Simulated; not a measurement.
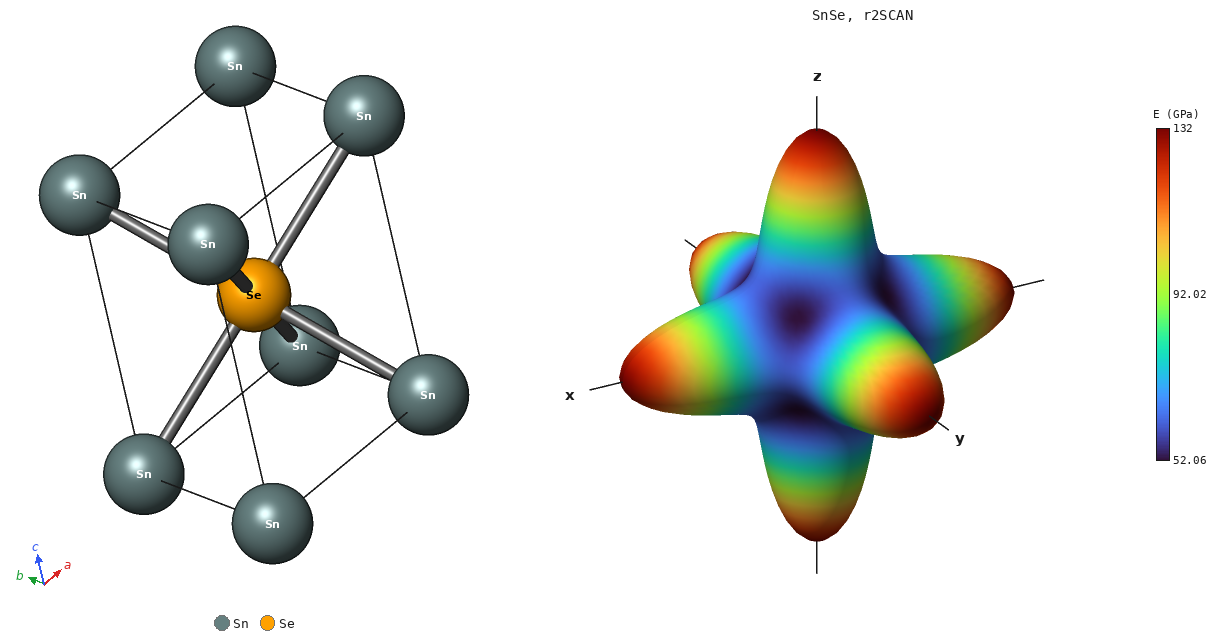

The plot gives the computed Young's modulus as a surface whose radius and colour give its value in each direction for SnSe, space group Fm-3m (No. 225). The cell is drawn beside the plot.

Starting cell:
```xyz
2
Lattice="0.0000 3.0100 3.0100 3.0100 0.0000 3.0100 3.0100 3.0100 0.0000" Properties=species:S:1:pos:R:3 pbc="T T T"
Sn    0.0000    0.0000    0.0000
Se    3.0100    3.0100    3.0100
```

Method: plane-wave DFT, no spin polarisation; elastic constants in Voigt order on the axes of the given cell. Level: r2SCAN.

- k mesh: 7×7×7
- occupations: fixed
- potentials: built-in PAW
- wave cutoff: 500 eV
- density cutoff: 2000 eV
- program settings: xc grid level 4, xc grid task forces

> Between which limits does E lie over all directions?

Over all directions E runs from 52 to 132 GPa, a ratio of 2.5, a strong anisotropy.

> What is E along the Cartesian axes and along their diagonal?

E is 132 GPa along x, y and z alike, and 52 GPa along the body diagonal x + y + z.

The computed values:

Stiffness matrix C (GPa), Voigt order:
```tsv
	xx	yy	zz	yz	xz	xy
xx	133.9	11.8	11.8	0.0	0.0	0.0
yy	11.8	133.9	11.8	0.0	0.0	0.0
zz	11.8	11.8	133.9	0.0	0.0	0.0
yz	0.0	0.0	0.0	19.5	0.0	0.0
xz	0.0	0.0	0.0	0.0	19.5	0.0
xy	0.0	0.0	0.0	0.0	0.0	19.5
```

Run time: the r2SCAN elastic-constant run behind this (2 atoms in its input) needed 19 s on 2 threads of Arm Neoverse V1, with a peak memory of 0.54 GiB. Command: `dft run input.yaml --threads 2 --pin off --max-ram 5120MiB --backend cpu --events-out ev --progress --plain --runs-dir out`. The host was shared with other jobs. The program was a development build.
